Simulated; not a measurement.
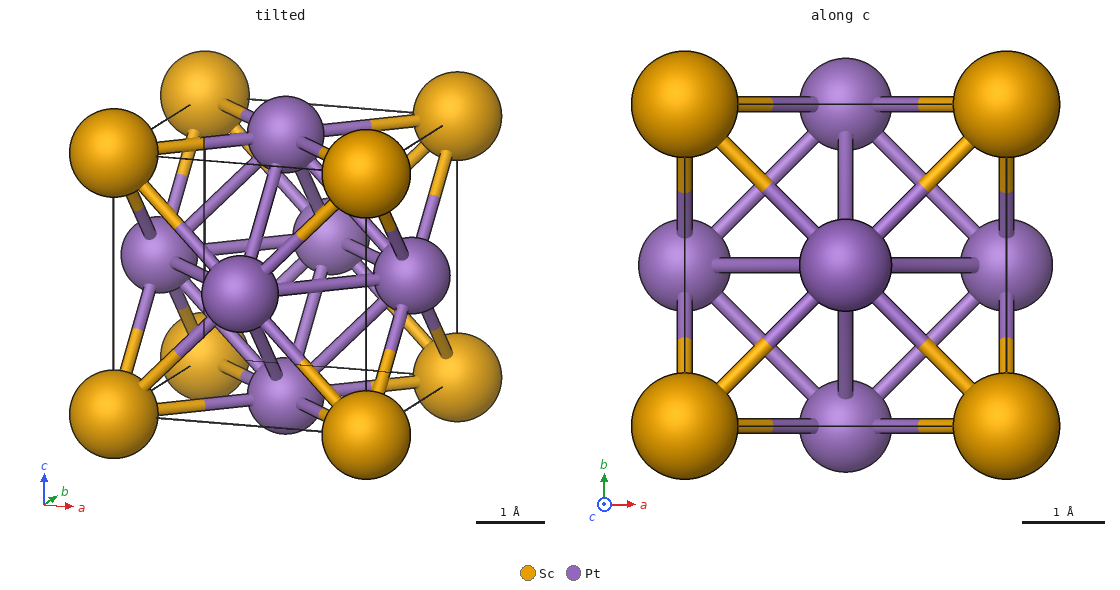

This ball-and-stick model is shown slightly off an axis and along the c axis. The conventional unit cell is outlined; an atom on or near a face, edge or corner is repeated at each equivalent position. Cell: a = 3.95 Å, b = 3.95 Å, c = 3.95 Å, α = 90.00°, β = 90.00°, γ = 90.00°.

The model was built from a structure as deposited in the Crystallography Open Database. Earlier steps of the study, as a rule a relaxation of our own, may have changed the cell and positions, so they can lie some per cent off the listed ones. The program was used for an electronic-structure calculation on it.

> Give a description of the structure.

The structure is one of ScPt₃. Space group: Pm-3m (No. 221). Lattice: primitive cubic. Its structure type: Cu₃Au (L1₂) type. Counting shared atoms by their share gives 1 Sc, 3 Pt, or 4 atoms. Each Sc atom is coordinated by twelve Pt in a cuboctahedral arrangement at about 2.8 Å. Each Pt atom is coordinated by eight Pt and four Sc in a cuboctahedral arrangement (about 2.8 Å to Pt, 2.8 Å to Sc). The bonds build a three-dimensional framework.

Computed with DFT PBEsol, scalar-relativistic, plane waves, PAW. Settings: plane waves up to 420 eV, k-grid 10×10×10, Gaussian smearing of 0.1 eV, no spin polarisation.

> Predict the gap.

No gap: in this calculation bands cross the Fermi level.

> How charged are the atoms, by the Bader scheme?

Sc +1.61 e; Pt -0.54 e.

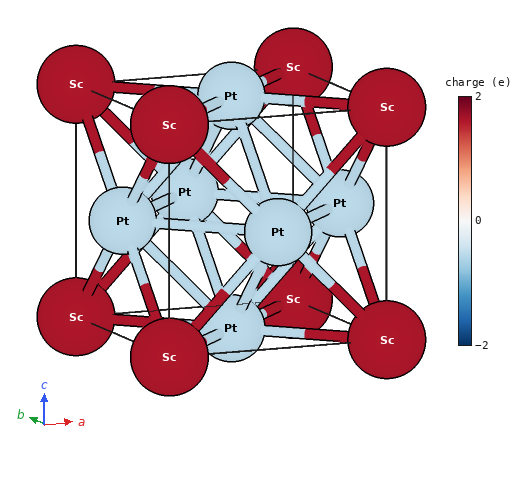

The atoms coloured by those charges. The run's cell of 4 atoms is drawn.

> Is the structure in equilibrium?

Yes. All forces vanish to within 0.01 eV/Å. The pressure is 0.0 GPa, close to zero.

Time and hardware: the PBEsol single point behind this (4 atoms in its input) took 47 s of wall time on one thread of Arm Neoverse V1, with a peak memory of 0.44 GiB. The command was `dft run input.yaml --threads 1 --pin off --max-ram 2560MiB --backend cpu --events-out ev --progress --plain --runs-dir out`. The host was shared with other jobs. The program was a development build.
